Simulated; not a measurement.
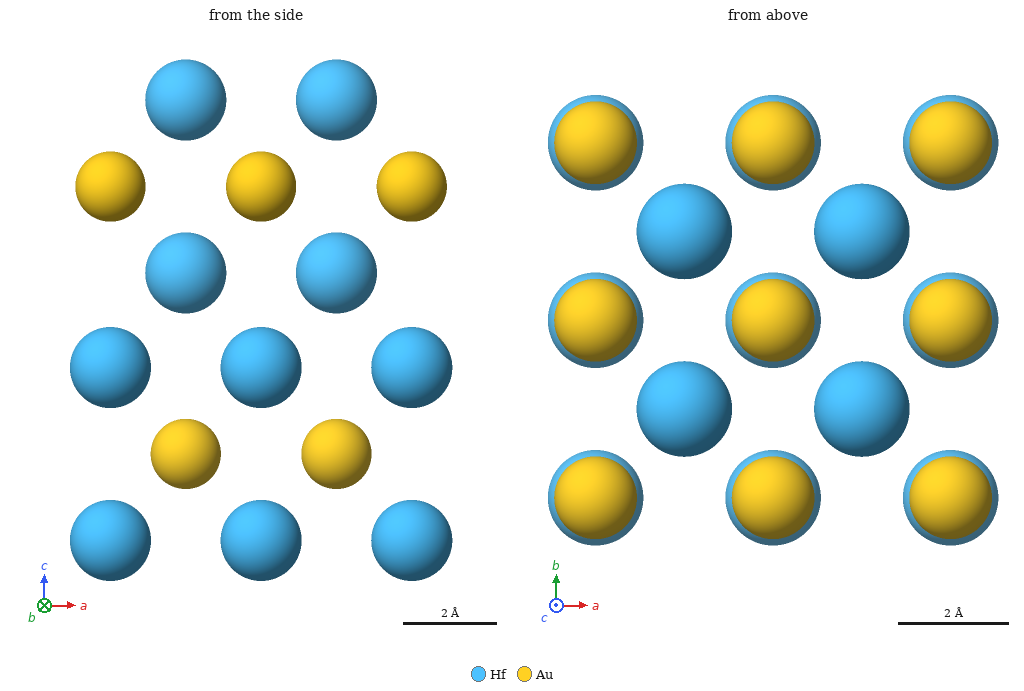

A spheres-only picture of a periodic slab, seen from the side and from above. The surface normal points up in side views; the vacuum is left out. 2×2 cells are drawn in the plane, with atoms at the edges repeated.

The cell holds 4 Hf, 2 Au. The slab was cut from bulk Hf2Au (I4/mmm).

### Which species face the vacuum on either side?

The top face ends in Hf, the bottom face in Hf. The two faces are alike.

### What is its extent along the surface normal?

About 10 Å from the lowest to the highest atom.

### What is the order of the atomic planes, starting from the top?

Six planes: Hf / Au / Hf / Hf / Au / Hf.

### What is the orientation of the surface?

(0 0 1).

Method used: unnamed code, DFT PBE, scalar-relativistic, plane waves, PAW. It ran with a basis cut at 420 eV, the zone sampled with 11×11×1 points, Gaussian smearing of 0.1 eV, no spin polarisation.

### How large is the work function at the top and at the bottom?

3.99 eV on both faces.

The cell started as a structure based on an entry of the Crystallography Open Database, from which, or from its relaxed cell, a slab was cut. The atoms were relaxed in a fixed cell with DFT PBE, scalar-relativistic, plane waves, PAW.

Timing: the PBE relaxation behind this (6 atoms in its input) took 5.1 min of wall time on 2 threads of Arm Neoverse N1, with a peak memory of 0.82 GiB. The command was `dft run input.yaml --threads 2 --pin off --max-ram 5632MiB --backend cpu --events-out ev --progress --plain --runs-dir out`. The host was shared, so the time is rough. The program was a development build.
